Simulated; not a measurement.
Input structure:

```cif
data_structure
_symmetry_space_group_name_H-M 'P 1'
_symmetry_Int_Tables_number 1
_cell_length_a 3.0144
_cell_length_b 3.0144
_cell_length_c 7.3837
_cell_angle_alpha 90.000
_cell_angle_beta 90.000
_cell_angle_gamma 120.000
_cell_volume 58.10
loop_
_atom_site_label
_atom_site_type_symbol
_atom_site_fract_x
_atom_site_fract_y
_atom_site_fract_z
_atom_site_occupancy
Co1 Co 0.00000 0.00000 0.00000 1
O1 O 0.33333 0.66667 0.15989 1
Co2 Co 0.66667 0.33333 0.33333 1
O2 O 0.00000 0.00000 0.49323 1
Co3 Co 0.33333 0.66667 0.66667 1
O3 O 0.66667 0.33333 0.82656 1
```

Question: Say what kind of structure these coordinates give.

Answer: Formula: CoO. Its lattice is rhombohedral (trigonal R), its space group R3m (No. 160). The cell holds 6 atoms (3 Co, 3 O), Z = 3. The polyhedra are CoO6 octahedra; they share corners and edges. Co bonds to six O in an octahedral arrangement at 2.10 to 2.16 Å. About every O there are six Co in an octahedral arrangement at 2.10 to 2.16 Å. The bonds build a three-dimensional framework.

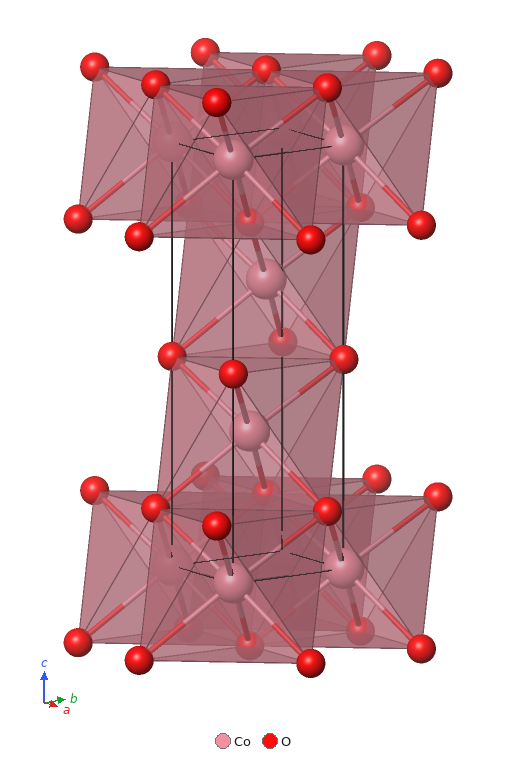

A polyhedral rendering, viewed slightly off an axis. The edges of the conventional unit cell are marked. Some atoms of the next cells are drawn as well. Colours: cobalt pink, oxygen red.

Starting structure: a structure as deposited in the Crystallography Open Database. The cell was then strained or its atoms displaced on purpose. An electronic-structure calculation with the program was run on it.

Timing: the run behind this (2 atoms in its input) took 25 s (wall time) on one thread (processor not recorded). The program was a development build.
